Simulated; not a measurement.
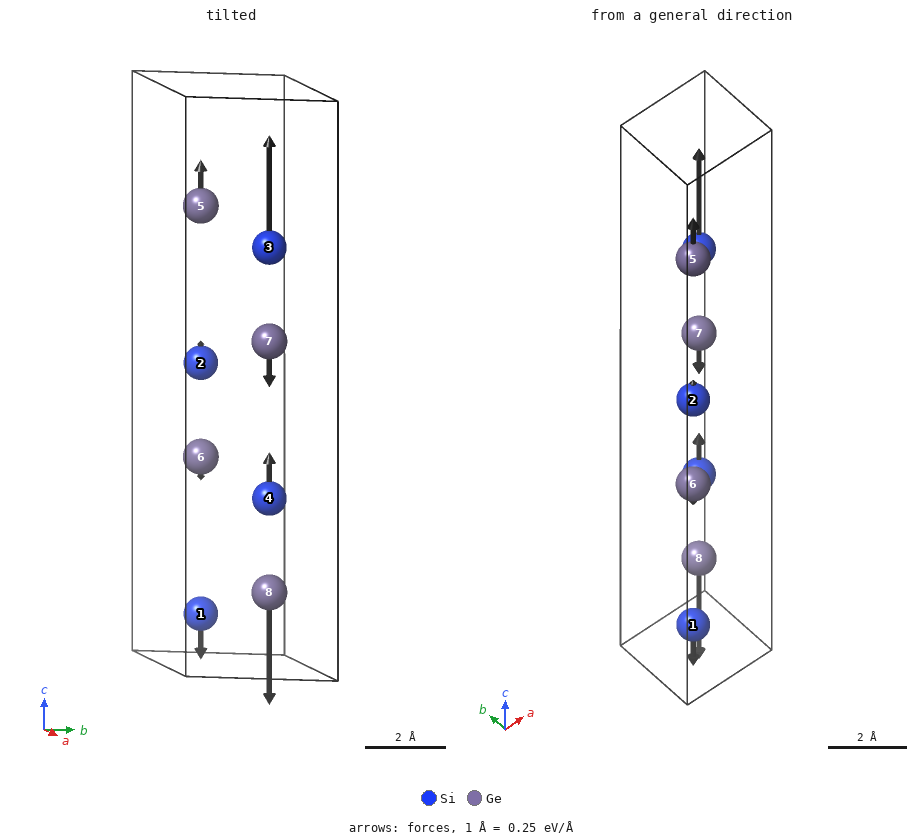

Structure drawing (spheres-only), viewed slightly off an axis and from a general direction. The simulation cell is outlined; an atom on or near a face, edge or corner is repeated at each equivalent position. The arrows are the computed forces on the atoms.

System: SiGe. Theory: DFT r2SCAN, scalar-relativistic, plane waves, PAW. Numerical settings: plane waves up to 500 eV, 8×8×2 k-mesh, Gaussian smearing of 0.05 eV, no spin polarisation.

Question: Are the forces small enough to call this converged?

Answer: No. The atoms still feel forces of up to about 0.62 eV/Å, far above a usual threshold of 0.01 to 0.03 eV/Å.

Question: Which atom carries the strongest force?

Answer: Si3 and Ge8, about 0.62 eV/Å.

The cell started as a structure listed in the Materials Project. The crystal was then opened or pressed together across a cut. An electronic-structure calculation with the program was run on it.

Cost: the r2SCAN single point behind this (8 atoms in its input) needed 31 s of wall time on 2 threads of Intel Xeon at 2.5 GHz (Skylake/Cascade Lake), with a peak memory of 0.89 GiB. The host was shared, so the time is rough. The program was a development build.
